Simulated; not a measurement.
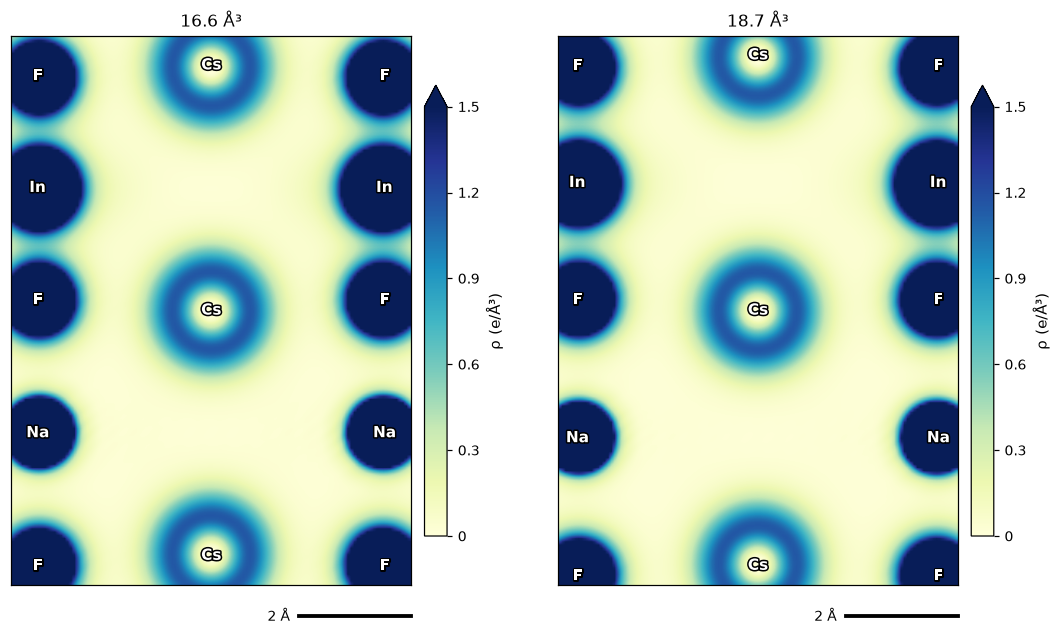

Cs2NaInF6. The valence charge density (pseudo) of cells scaled evenly to different volumes (given per atom above each panel), on the (011̄) plane of each (indices in the axes of the cell below), at one length scale and on one colour scale.

Computed with an electronic-structure code, Kohn-Sham DFT of a periodic cell, PBE, built-in PAW.

The largest cell:

```xyz
10
Lattice="0.0000 4.5398 4.5398 4.5398 0.0000 4.5398 4.5398 4.5398 0.0000" Properties=species:S:1:pos:R:3 pbc="T T T"
Cs    6.8097    6.8097    6.8097
Cs    2.2699    2.2699    2.2699
In    0.0000    0.0000    0.0000
Na    4.5398    4.5398    4.5398
F     4.5398    4.5398    7.0004
F     4.5398    4.5398    2.0792
F     4.5398    7.0004    4.5398
F     7.0004    4.5398    4.5398
F     4.5398    2.0792    4.5398
F     2.0792    4.5398    4.5398
```

| volume (Å³/atom) | In–F contact in the plane (Å) | ρ at its midpoint (e/Å³) | pressure (GPa) | gap on the mesh (eV) | 
| --- | --- | --- | --- | --- |
| 16.59 | 1.998 | 0.666 | 10.7 | 6.36 | 
| 18.01 | 2.053 | ? | ? | ? | 
| 18.71 | 2.079 | 0.554 | 1.7 | 5.64 | 

### What values belong in the row with question marks?

Over the known rows ln ρ falls by 2.27 per Å of In–F distance (the line through the two), which gives 0.588 e/Å³ at 2.053 Å; the calculation gives 0.587 e/Å³. For the pressure, a straight line in volume between the neighbouring rows gives 4.7 GPa; the calculation gives 4.1, lower because pressure rises ever faster on compression. For the gap on the mesh, a straight line in volume between the neighbouring rows gives 5.88 eV; the calculation gives 5.88.

Time and hardware: 3 timed runs behind this (PBE single point; inputs of 10 atoms) took 3.6 to 4 s of wall time each, on 4 threads of Arm Neoverse N1. Launch command: `dft run input.yaml --threads 4 --pin off --max-ram 10240MiB --backend cpu --events-out ev --progress --plain --runs-dir out`. The hosts were shared, so the times are rough. The program was a development build.
